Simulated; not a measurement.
Here is a crystal structure:

```yaml
crystal:
  lattice:
    - [5.68100, 0.00000, 0.00000]
    - [0.00000, 5.68100, 0.00000]
    - [0.00000, 0.00000, 5.68100]
  atoms:
    - { symbol: Sn, position: [0.50000, 0.00000, 0.50000] }
    - { symbol: As, position: [0.50000, 0.50000, 0.50000] }
    - { symbol: Sn, position: [0.50000, 0.50000, 0.00000] }
    - { symbol: As, position: [0.50000, 0.00000, 0.00000] }
    - { symbol: Sn, position: [0.00000, 0.00000, 0.00000] }
    - { symbol: As, position: [0.00000, 0.50000, 0.00000] }
    - { symbol: Sn, position: [0.00000, 0.50000, 0.50000] }
    - { symbol: As, position: [0.00000, 0.00000, 0.50000] }
```

What does this file describe?

Answer. The structure is one of SnAs. The atoms follow space group Fm-3m (No. 225); the Bravais lattice is face-centred cubic. Among the common structure types it is rock salt (NaCl type). In the cell are 4 Sn, 4 As, which makes 4 formula units. The coordination shell of Sn holds six As in an octahedral arrangement at 2.84 Å. Each As atom has six Sn in an octahedral arrangement at 2.84 Å around it. The bonds build a three-dimensional framework.

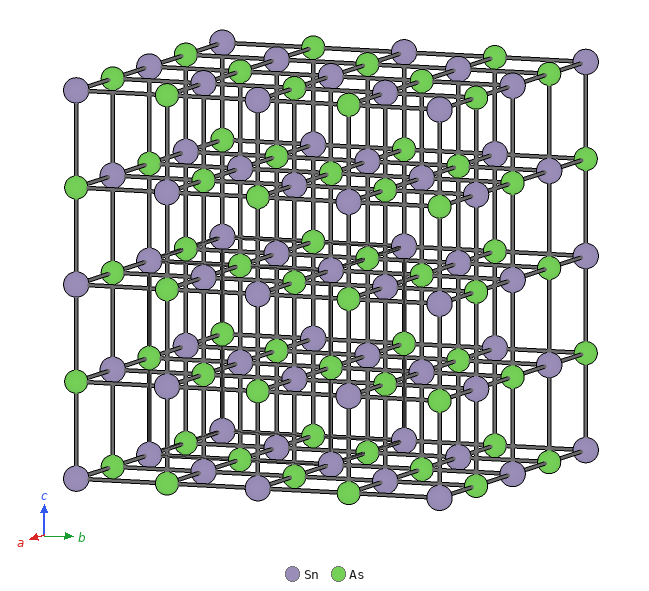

The structure above is drawn in ball-and-stick style and viewed slightly off an axis. A block of 2×2×2 cells is shown, with one conventional unit cell in solid outline.

Starting structure: a structure as deposited in the Crystallography Open Database. Earlier steps of the study may have refined or changed the cell and positions. The program was used for an electronic-structure calculation on it.

The LDA single point behind this (2 atoms in its input) took 2.2 s on one thread (processor not recorded). Launch command: `dft run input.yaml --threads 1 --pin off --max-ram 1331MiB --backend cpu --events-out ev --progress --plain --runs-dir out`. The program was a development build.
